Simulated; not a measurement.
**SiO2: density, localisation and related maps**

```
CELL_PARAMETERS angstrom
4.91528 0.00000 0.00000
-2.45764 4.25676 0.00000
0.00000 0.00000 5.42209
ATOMIC_POSITIONS crystal
Si 0.46612 0.00000 0.66667
Si 0.00000 0.46612 0.33333
Si 0.53388 0.53388 0.00000
O 0.27398 0.41015 0.22023
O 0.58985 0.86384 0.88690
O 0.13616 0.72602 0.55356
O 0.41015 0.27398 0.77977
O 0.86384 0.58985 0.11310
O 0.72602 0.13616 0.44644
```

Space group P3₂21.

Level of theory: DFT PBE+D3(BJ), scalar-relativistic, plane waves, PAW.

In a PAW calculation such maps are meaningful between the atoms, not at the nuclei.

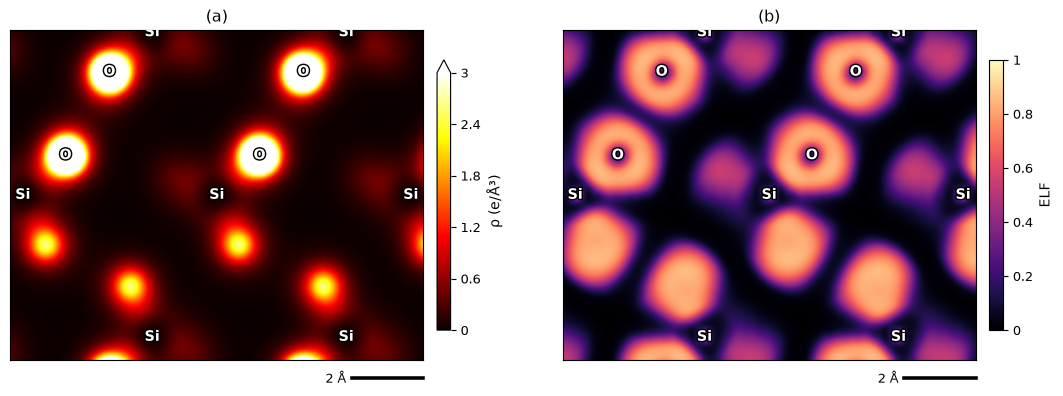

Figure 1. (a) valence charge density (pseudo); (b) ELF on the (110) plane of the conventional cell.

Question: Describe what can be read from this map.

Answer:
- The section cuts through Si and O sites.
- Atoms just off the plane (O, 0.5 Å away) can leave unmarked features too.
- Si–O (1.63 Å): ρ at the midpoint is about 1.2 e/Å³; the ELF peaks at about 0.85 between the atoms: a short, strongly polar bond.
- Between the atoms the lowest density in this plane is 0.009 e/Å³.
- The ELF also peaks beside O, away from the bonds: lone-pair regions.

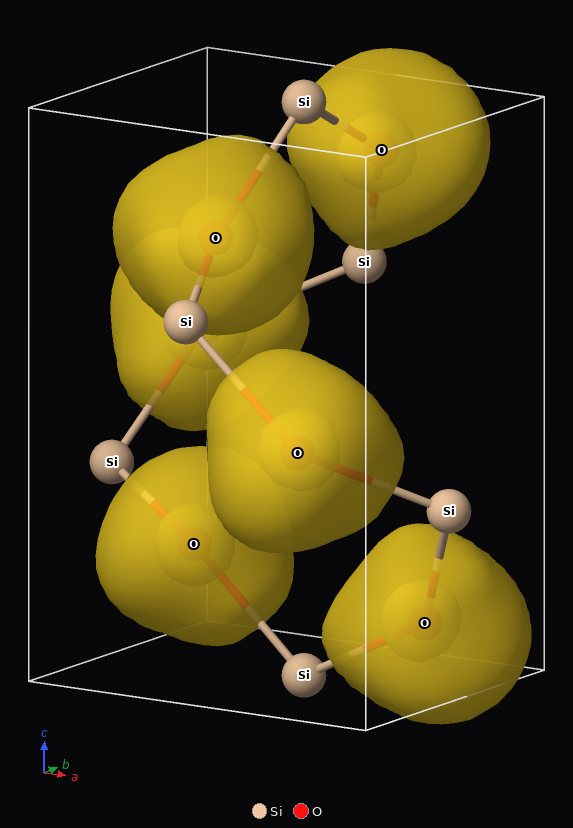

Figure 2. Isosurface of the ELF at 0.7 (yellow), seen slightly off an axis. Core shells and regions of very low density are left out. Sticks mark near contacts.

Question: What do the ELF domains correspond to?

Answer: The ELF exceeds this value in six regions on O in which the atom's valence shell and bonds are merged, counted in one cell of 9 atoms. Regions shared between cells count once.


Si–O (1.62 Å): the ELF peaks at about 0.85 between the atoms, as expected for a polar covalent bond.

Question: Does the calculation make it a metal, or give it a gap?

Answer: It is gapped, with a Kohn–Sham gap of 5.8 eV on the k-point mesh, an upper bound to the gap of this method.

Timing: a run of the PBE+D3(BJ) cell relaxation behind this (9 atoms in its input) took 8.6 s on 2 threads of Intel Xeon Gold 6455B (Sapphire Rapids), with a peak memory of 0.43 GiB. Launch command: `dft run input.yaml --threads 2 --pin off --max-ram 5120MiB --backend cpu --events-out ev --progress --plain --runs-dir out`. The host was shared with other jobs. The program was a development build.
